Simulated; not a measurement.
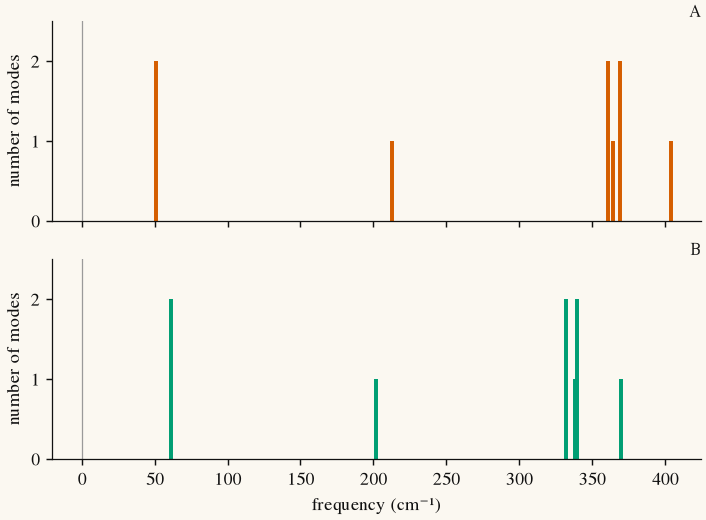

The figure compares two calculations of the zone-centre optical phonon frequencies (the three acoustic modes are left out). The first is for InGaP₂, space group R3m (No. 160).

Cell as given: a = 6.853 Å, b = 6.853 Å, c = 6.853 Å, α = 33.38°, β = 33.38°, γ = 33.38°; 4 atoms.

Calculation: harmonic phonon frequencies at the zone centre with atoms at rest in the given cell, without the long-range term of polar modes, the three translations left out, imaginary frequencies are negative; plane waves with PAW datasets, Γ-centred k mesh. Level: LDA, no spin polarisation.

| setting | value |
| --- | --- |
| wave cutoff | 420 eV |
| k mesh | 12×12×12 |
| occupations | fixed |
| volume relative to the relaxed cell | 0.98 |
| phonon method | linear response |

In the second, the cell is compressed by 6.3 % in volume, to 20.33 Å³/atom.

**Which of A and B is the second calculation, and what did the change do?**

A. The highest mode rises from 370.2 to 404.3 cm⁻¹ (+9.2 %) and the lowest optical mode falls from 61.0 to 50.6 cm⁻¹ (−17 %). The shift of the highest mode amounts to a Grüneisen parameter of 1.36.

For both, limits of the calculation: response not fully shown to be converged on the k mesh.

Cost: two timed runs behind this (LDA phonon) took 6 min of wall time each, on 2 threads of AMD EPYC 9R45 (Zen 5). Launch command: `dft run input.yaml --threads 2 --pin off --max-ram 6144MiB --backend cpu --events-out ev --progress --plain --runs-dir out`. The hosts were shared, so the times are rough. The program was a development build.
